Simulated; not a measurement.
Start from this file.

```xyz
8
Lattice="4.2488 0.0000 0.0000 0.0000 4.2488 0.0000 0.0000 0.0000 4.2488" Properties=species:S:1:pos:R:3 pbc="T T T"
Fe    0.0000    0.0000    0.0000
N     1.0622    1.0622    1.0622
Fe    0.0000    2.1244    2.1244
N     1.0622    3.1866    3.1866
Fe    2.1244    0.0000    2.1244
N     3.1866    1.0622    3.1866
Fe    2.1244    2.1244    0.0000
N     3.1866    3.1866    1.0622
```

### Work out the structure from the coordinates.

This is FeN. The atoms follow space group F-43m (No. 216); the Bravais lattice is face-centred cubic. This arrangement goes by the name zinc blende (sphalerite type). The cell comprises 4 formula units: 4 Fe, 4 N. The polyhedra are FeN4 tetrahedra; they share corners. The Fe atoms are each bonded to four N in a tetrahedral arrangement at 1.84 Å. The neighbours of N are four Fe in a tetrahedral arrangement at 1.84 Å. The bonds build a three-dimensional framework.

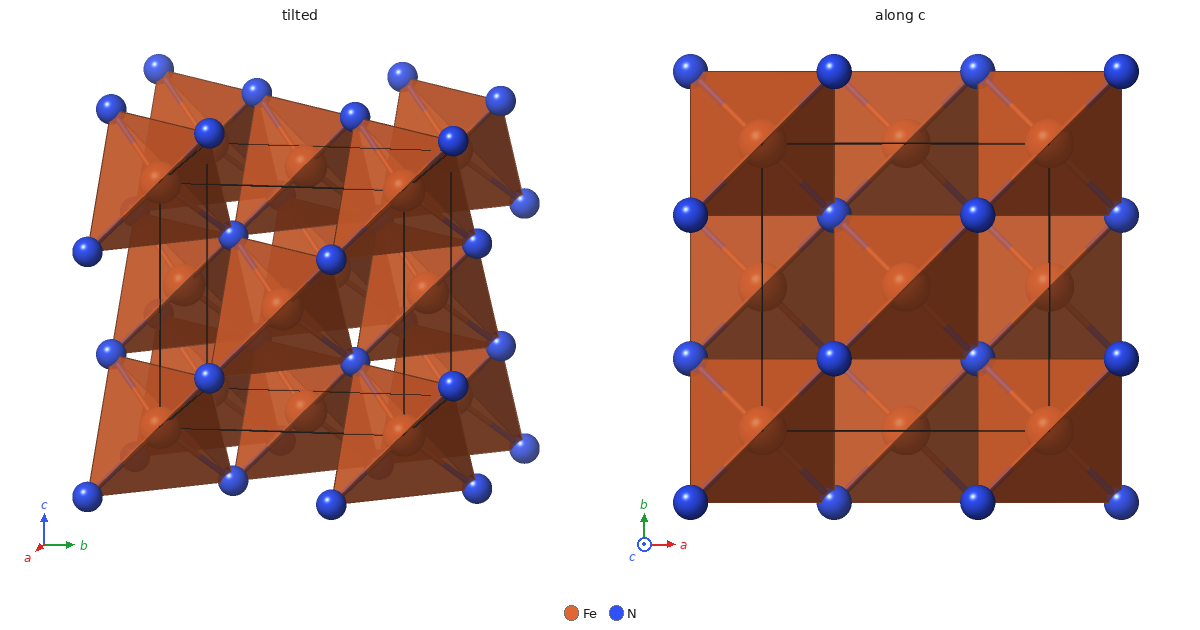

A polyhedral rendering, viewed slightly off an axis and along the c axis. The conventional unit cell is outlined; an atom on or near a face, edge or corner is repeated at each equivalent position. Some atoms of the next cells are drawn as well.

Origin of the cell: a structure as deposited in the Crystallography Open Database. The cell was then strained or its atoms displaced on purpose. It was run through an electronic-structure code as a DFT input.

At this level of theory the cell isn't at rest (stretched, at -5 GPa), so its distances can differ from those at equilibrium, the more so the softer the solid.

The run behind this (2 atoms in its input) needed 32 s on one thread (processor not recorded). The program was a development build.
